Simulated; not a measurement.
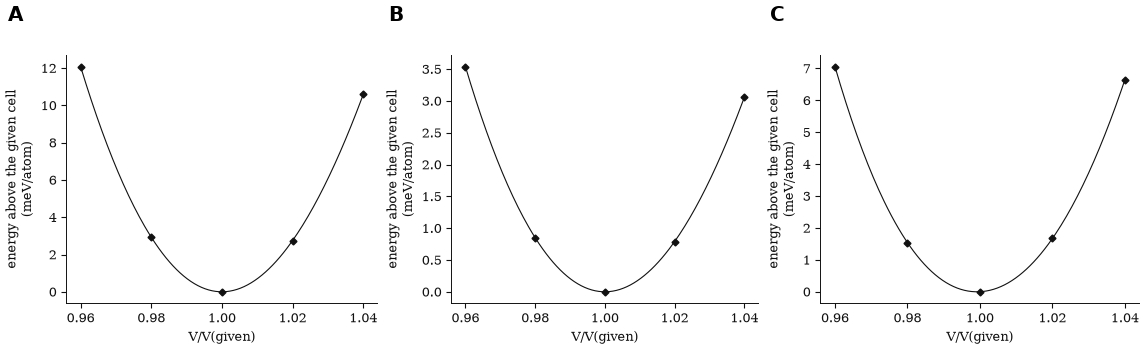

Each panel shows the energy above the given cell against V/V(given) for one of these solids: BN, F-43m (No. 216), 5.9 Å³/atom; GaSb, F-43m (No. 216), 28.6 Å³/atom; K₂S, Fm-3m (No. 225), 32.9 Å³/atom.

Computed with an electronic-structure code: plane-wave density functional theory, PAW datasets, Gaussian smearing 0.05 eV: equation of state, the given zero-pressure cell scaled in volume with shape and atoms relaxed (as far as symmetry leaves them free). Level: PBEsol, no spin polarisation. The state reached is without moments.

Match the panels to the solids.

Answer. A is BN (energy above the given cell from 0.00 meV/atom to 12.08 meV/atom); B is K₂S (energy above the given cell from 0.00 meV/atom to 3.54 meV/atom); C is GaSb (energy above the given cell from 0.00 meV/atom to 7.06 meV/atom).

For GaSb, limits of the calculation: no spin-orbit coupling, which matters for these elements.

Timing: 15 of the runs behind this (PBEsol single point; inputs of 2 to 3 atoms) took 0.39 to 0.68 s of wall time each (median 0.62 s), on 4 threads of Arm Neoverse V1. The hosts were shared, and the program was a development build.
